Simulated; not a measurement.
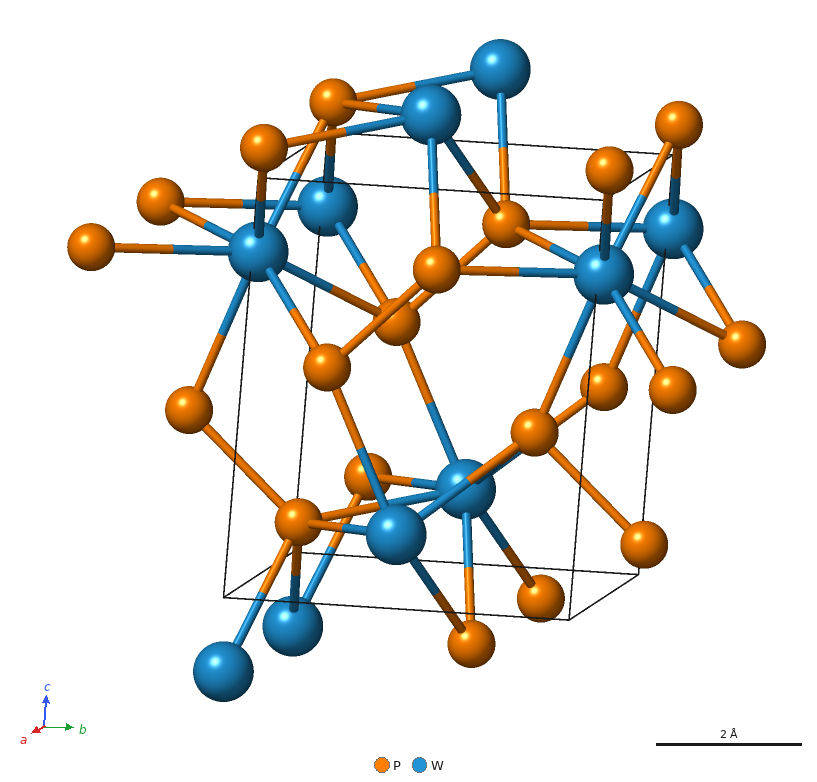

We look at a ball-and-stick model of the crystal slightly off an axis. One cell (the run's own, in a reduced setting) is framed, with atoms on its boundary repeated. Bonded neighbours in the next cells are drawn too.

```xyz
6
Lattice="3.1867 0.0000 0.0000 0.0000 0.0000 -5.0052 -1.5934 5.6065 0.0000" Properties=species:S:1:pos:R:3 pbc="T T T"
P     0.0000    4.8260   -3.0891
P     1.5934    0.7806   -0.5866
P     0.0000    3.3439   -1.5014
P     1.5934    2.2627   -4.0040
W     0.0000    1.0458   -2.5017
W     1.5934    4.5607   -5.0043
```

Run with DFT PBE, scalar-relativistic, plane waves, PAW and these settings: plane-wave cutoff 420 eV, k-points about 0.17 Å⁻¹ apart, Gaussian smearing of 0.1 eV, no spin polarisation.

Question: Predict the Bader charges.

Answer: P -0.54 to -0.41 e; W +0.95 e.

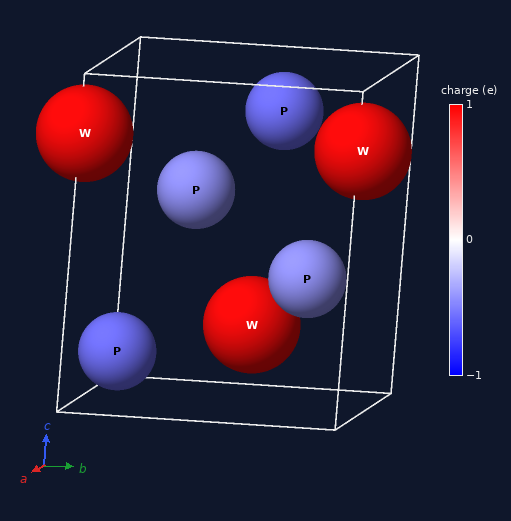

The atoms coloured by those charges.

It goes back to a structure as deposited in the Crystallography Open Database. Earlier steps of the study may have refined or changed the cell and positions. It went into a calculation with the program.

The PBE single point behind this (6 atoms in its input) took 5.1 min of wall time on one thread of Arm Neoverse V2. Launch command: `dft run input.yaml --threads 1 --pin off --max-ram 2560MiB --backend cpu --events-out ev --progress --plain --runs-dir out`. The host was shared, so the time is rough. The program was a development build.
